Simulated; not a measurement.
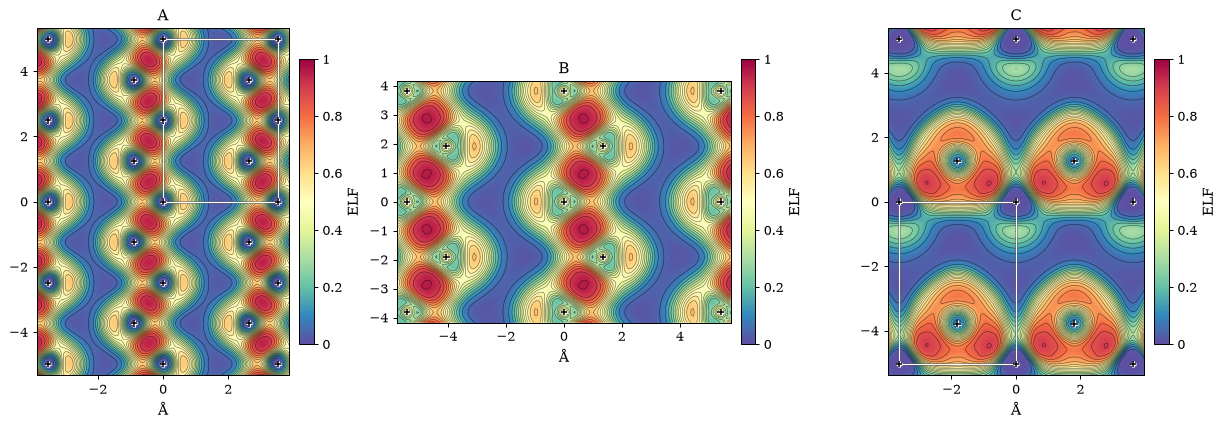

The electron localisation function of 3 systems, each on a plane through atoms (crosses mark nuclei in the plane).

Theory: DFT, LDA, PAW with the program's default frozen-core files, scalar-relativistic; relaxation of cell and atoms.

System 1: Si, the (110) plane of the conventional cell. Space group Fd-3m.

```yaml
crystal:
  lattice:
    - [5.40196, 0.00000, 0.00000]
    - [0.00000, 5.40196, 0.00000]
    - [0.00000, 0.00000, 5.40196]
  atoms:
    - { symbol: Si, position: [0.75000, 0.25000, 0.75000] }
    - { symbol: Si, position: [0.25000, 0.25000, 0.25000] }
    - { symbol: Si, position: [0.25000, 0.75000, 0.75000] }
    - { symbol: Si, position: [0.75000, 0.75000, 0.25000] }
    - { symbol: Si, position: [0.50000, 0.00000, 0.50000] }
    - { symbol: Si, position: [0.00000, 0.00000, 0.00000] }
    - { symbol: Si, position: [0.00000, 0.50000, 0.50000] }
    - { symbol: Si, position: [0.50000, 0.50000, 0.00000] }
```

System 2: BeSe, the (100) plane of the conventional cell. Space group I-4m2; changed on purpose from its base cell (in-plane strain +0.01, out-of-plane length and atoms relaxed by PAW).

```cif
data_structure
_symmetry_space_group_name_H-M 'P 1'
_symmetry_Int_Tables_number 1
_cell_length_a 3.6291
_cell_length_b 3.6291
_cell_length_c 5.0411
_cell_angle_alpha 90.000
_cell_angle_beta 90.000
_cell_angle_gamma 90.000
_cell_volume 66.39
loop_
_atom_site_label
_atom_site_type_symbol
_atom_site_fract_x
_atom_site_fract_y
_atom_site_fract_z
_atom_site_occupancy
Be1 Be 0.00000 0.00000 0.00000 1
Be2 Be 0.50000 0.50000 0.50000 1
Se1 Se 0.50000 0.00000 0.75000 1
Se2 Se 0.00000 0.50000 0.25000 1
```

System 3: C, the (011) plane of the conventional cell. Space group Fd-3m; computed pressure about 4 GPa in this cell.

```
CELL_PARAMETERS angstrom
3.52183 0.00000 0.00000
0.00000 3.52183 0.00000
0.00000 0.00000 3.52183
ATOMIC_POSITIONS crystal
C 0.00000 0.00000 0.50000
C 0.50000 0.00000 0.00000
C 0.50000 0.50000 0.50000
C 0.00000 0.50000 0.00000
C 0.25000 0.25000 0.75000
C 0.75000 0.25000 0.25000
C 0.75000 0.75000 0.75000
C 0.25000 0.75000 0.25000
```

### Which map belongs to which system?

Panel A is system 3, C: the plane holds C. C–C (1.52 Å): the ELF peaks at about 0.95 between the atoms; a covalent bond. Panel B is system 1, Si: the plane holds Si. Si–Si (2.34 Å): the ELF peaks at about 0.95 between the atoms: localised, covalent bonding. Panel C is system 2, BeSe: the plane holds Be and Se. Be–Se (2.21 Å): the ELF peaks at about 0.90 between the atoms, as expected for a shared but strongly polarised pair.

Time and hardware: 3 timed runs behind this (LDA relaxation; inputs of 2 atoms) took 2.4 to 7.1 s of wall time each, on one thread of Arm Neoverse V1 or Arm Neoverse V2. Launch command: `dft run input.yaml --threads 1 --pin off --max-ram 3072MiB --backend cpu --events-out ev --progress --plain --runs-dir out`. The hosts were shared, and the program was a development build.
